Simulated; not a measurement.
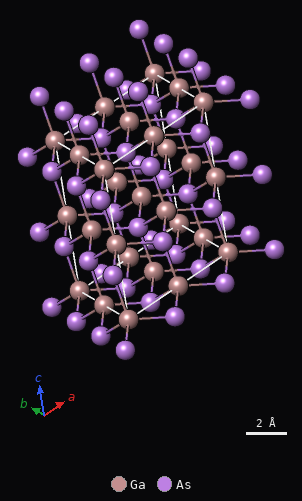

Starting frame of a dynamics run of a 16-atom cell of GaAs (set up in F-43m). Style: ball-and-stick. Shown: the reduced simulation cell, slightly off an axis. Bonds to atoms that aren't drawn are left out. Lengths and directions refer to the drawn axes.

All numbers below come from DFT PBE, scalar-relativistic, plane waves, PAW.

The input:
```yaml
crystal:
  lattice:
    - [-5.6537, 5.6537, 0.0]
    - [0.0, 5.6537, -5.6537]
    - [-5.6537, 0.0, -5.6537]
  atoms:
    - { symbol: Ga, position: [0.0, 0.5, 0.5] }
    - { symbol: Ga, position: [0.0, 0.0, 0.5] }
    - { symbol: Ga, position: [0.0, 0.5, 0.0] }
    - { symbol: Ga, position: [0.0, 0.0, 0.0] }
    - { symbol: Ga, position: [0.5, 0.5, 0.5] }
    - { symbol: Ga, position: [0.5, 0.0, 0.5] }
    - { symbol: Ga, position: [0.5, 0.5, 0.0] }
    - { symbol: Ga, position: [0.5, 0.0, 0.0] }
    - { symbol: As, position: [0.375, 0.875, 0.375] }
    - { symbol: As, position: [0.375, 0.375, 0.375] }
    - { symbol: As, position: [0.375, 0.875, 0.875] }
    - { symbol: As, position: [0.375, 0.375, 0.875] }
    - { symbol: As, position: [0.875, 0.875, 0.375] }
    - { symbol: As, position: [0.875, 0.375, 0.375] }
    - { symbol: As, position: [0.875, 0.875, 0.875] }
    - { symbol: As, position: [0.875, 0.375, 0.875] }
basis:
  ecutwfc: 420
kpoints:
  mp_grid: { grid: [2, 2, 2], shift: [0.5, 0.5, 0.5] }
hamiltonian:
  xc: pbe
scf:
  occupations: { method: fermi_dirac, width: 0.02 }
  lower_state_search: "off"
  convergence: { dr2_threshold: 1.0e-07 }
output:
  forces: true
  stress: true
md:
  timestep: 3.0
  n_steps: 19
  ensemble: nve
  temperature: 200.0
  initial_velocities: maxwell_boltzmann
  seed: 82740
```

Launched with:
```bash
dft run input.yaml --threads 4 --pin off --max-ram 5120MiB --backend cpu --events-out ev --progress --plain --runs-dir out
```

> Predict how the run goes.

The mean temperature in the second half is 92 K (standard deviation 26 K). The first frame carries almost no forces, so kinetic energy first flows into potential energy: the temperature drops from 200 to 66 K within 36 fs, and without a thermostat its mean stays below the start. The potential energy still changes at the end, so equilibrium isn't shown. The potential energy in the second half lies on average 13.1 meV per atom above the first frame. The mean pressure there is 3.4 GPa. Root-mean-square distances from the starting positions over the second half, with the common drift of all atoms taken out: Ga 0.08 Å, As 0.07 Å. The run lasts only 57 fs, too short to tell vibration from diffusion.

Along the run (each row but the first and the last is the mean over the interval that it begins):

```csv
time (fs),potential energy (meV/atom),T (K),p (GPa)
0.0,0.0,200,3.4
9.0,4.5,163,3.4
18.0,10.9,111,3.5
27.0,15.5,73,3.5
36.0,15.7,71,3.5
45.0,12.0,101,3.4
54.0,8.8,128,3.4
```

The paths of the atoms, magnified 5 times:

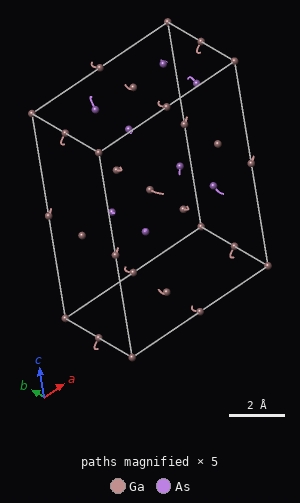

The PBE dynamics run behind this (16 atoms in its input) took 1.8 min (wall time) on 4 threads of Arm Neoverse V1. The host was shared with other jobs. The program was a development build.
